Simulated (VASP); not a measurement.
**A series of single points on TiCo**

System: TiCo (2 atoms in the cell).
Method: Kohn-Sham DFT of a periodic cell, PBEsol, VASP PAW PBE potentials, recommended, spin-polarised (VASP 6.6.1).

The 7 runs differ only in the geometry, by an even scaling of the cell at fixed fractional positions. The structure derives from a Materials Project entry.

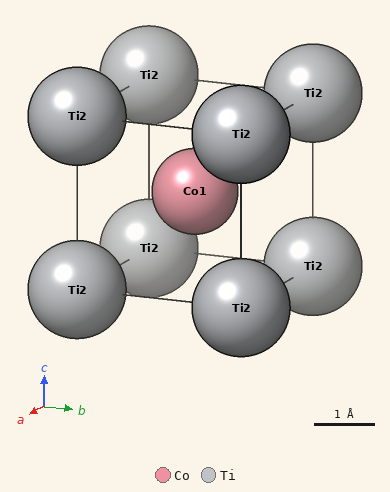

Figure 1. The structure of run 4 (spheres-only view of the cell of the calculation, seen slightly off an axis; atoms are numbered from 1 in the order of the input).

### INCAR of run 4
```
  PREC = Accurate
  ENCUT = 520
  EDIFF = 1E-7
  ISMEAR = -1
  SIGMA = 0.05
  LREAL = F
  LASPH = T
  NELM = 100
  ALGO = Normal
  ISIF = 2
  LWAVE = F
  LCHARG = F
  ISPIN = 2
  MAGMOM = 2 1
  LORBIT = 11
  LMAXMIX = 4
  GGA = PS
  NBANDS = 22
```

### KPOINTS of run 4
```
regular mesh
0
Gamma
  9 9 9
```

### POSCAR of run 4
```
TiCo
1.0
    2.9861109900      0.0000000000      0.0000000000
    0.0000000000      2.9861109900      0.0000000000
    0.0000000000      0.0000000000      2.9861109900
Co Ti
1 1
Direct
    0.5000000000      0.5000000000      0.5000000000
    0.0000000000      0.0000000000      0.0000000000
```

Command:
```bash
cat potpaw_PBE.64/Co/POTCAR potpaw_PBE.64/Ti_sv/POTCAR > POTCAR
mpirun -np 1 vasp_std > vasp.out
```

Run 3 differs from it as follows:
```diff
-    2.9861109900      0.0000000000      0.0000000000
-    0.0000000000      2.9861109900      0.0000000000
-    0.0000000000      0.0000000000      2.9861109900
+    2.9660693728      0.0000000000      0.0000000000
+    0.0000000000      2.9660693728      0.0000000000
+    0.0000000000      0.0000000000      2.9660693728
```

### Results, with one run withheld

| run | volume per atom (Å³) | free energy per atom, from the lowest run given (meV) | pressure (GPa) |
| --- | --- | --- | --- |
| 1 | 12.515 | 0.00 | 1.94 |
| 2 | 12.781 | 0.06 | −2.00 |
| 3 | 13.047 | ? | ? |
| 4 | 13.313 | 18.02 | −8.65 |
| 5 | 13.580 | 34.57 | −11.39 |
| 6 | 13.846 | 55.40 | −13.79 |
| 7 | 14.112 | 80.00 | −15.92 |

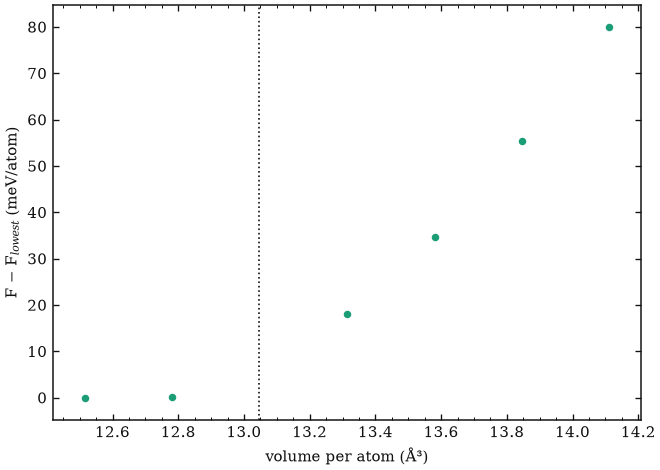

Figure 2. Free energy per atom of the runs given; the dotted line marks run 3.

Estimate the energy of run 3 from the others.

A cubic polynomial in V^(−2/3) (the Birch–Murnaghan form), fitted to the 6 runs given, misses them by at most 0.02 meV per atom. With x = V^(−2/3) − 0.17780 Å⁻², it reads F = 19.373 − 6201.7 x + 4.7038e+05 x² + 1.024e+06 x³ (meV per atom). At run 3 it gives 6.31 meV per atom, and the run itself gives 6.30. The slope of the fit gives a pressure −dF/dV of −5.46 GPa there, and the run prints −5.54 GPa. The two needn't agree exactly: the fit is approximate, and the printed stress carries an error of its own. The fit has its minimum at 12.643 Å³ per atom, where V d²F/dV² gives 187 GPa: the bulk modulus at this level, since symmetry fixes the shape and the positions.

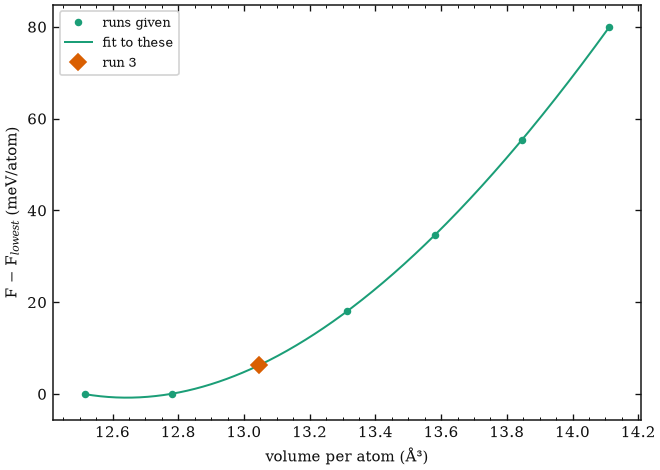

Figure 3. The fit and the withheld run.

### OSZICAR and lines of OUTCAR (run 3)
```
N       E                     dE             d eps       ncg     rms          rms(c)
DAV:   1     0.165956509063E+03    0.16596E+03   -0.97417E+03  3094   0.123E+03
DAV:   2    -0.842305403553E+01   -0.17438E+03   -0.16575E+03  3140   0.304E+02
DAV:   3    -0.187845046943E+02   -0.10361E+02   -0.10177E+02  3810   0.791E+01
DAV:   4    -0.190746913266E+02   -0.29019E+00   -0.28930E+00  3630   0.119E+01
DAV:   5    -0.190833023435E+02   -0.86110E-02   -0.86105E-02  3682   0.193E+00    0.166E+01
DAV:   6    -0.188009807635E+02    0.28232E+00   -0.14091E+01  3514   0.482E+01    0.134E+01
DAV:   7    -0.181347337370E+02    0.66625E+00   -0.17824E+01  3730   0.383E+01    0.147E+01
DAV:   8    -0.169119759136E+02    0.12228E+01   -0.63398E+00  3710   0.198E+01    0.220E+00
DAV:   9    -0.169016141956E+02    0.10362E-01   -0.24076E-01  4404   0.418E+00    0.197E+00
DAV:  10    -0.169033749987E+02   -0.17608E-02   -0.50000E-02  3546   0.215E+00    0.101E+00
DAV:  11    -0.169026174260E+02    0.75757E-03   -0.12917E-02  4080   0.101E+00    0.389E-01
DAV:  12    -0.169027616999E+02   -0.14427E-03   -0.28779E-03  4192   0.420E-01    0.182E-01
DAV:  13    -0.169026048379E+02    0.15686E-03   -0.35884E-04  4276   0.146E-01    0.733E-02
DAV:  14    -0.169025706430E+02    0.34195E-04   -0.56481E-05  4408   0.490E-02    0.297E-02
DAV:  15    -0.169025738389E+02   -0.31959E-05   -0.10498E-05  4452   0.265E-02    0.179E-02
DAV:  16    -0.169025769701E+02   -0.31312E-05   -0.18508E-05  4120   0.346E-02    0.925E-03
DAV:  17    -0.169025782138E+02   -0.12438E-05   -0.83483E-06  4570   0.238E-02    0.244E-03
DAV:  18    -0.169025783300E+02   -0.11620E-06   -0.30314E-07  3130   0.411E-03    0.136E-03
DAV:  19    -0.169025783274E+02    0.25761E-08   -0.77560E-08  1678   0.275E-03
   1 F= -.16902578E+02 E0= -.16893567E+02  d E =-.180237E-01  mag=     0.6270
[... from OUTCAR:]
  free energy    TOTEN  =       -16.90257833 eV
  energy without entropy =      -16.88455467  energy(sigma->0) =      -16.89356650
 E-fermi :  10.0572     XC(G=0): -12.8418     alpha+bet :-18.1365
  free  energy   TOTEN  =       -16.9025783274 eV
  energy  without entropy=      -16.8845546741  energy(sigma->0) =      -16.89356650
```

Wall time of the runs with 2 atoms in the input: PBEsol equation of state (6 runs), 30 to 32 s each; PBEsol single point, 33 s. They ran on one MPI rank of AMD EPYC 9R14 (Zen 4). This isn't a like-for-like benchmark. The hosts were shared, so the times are rough.
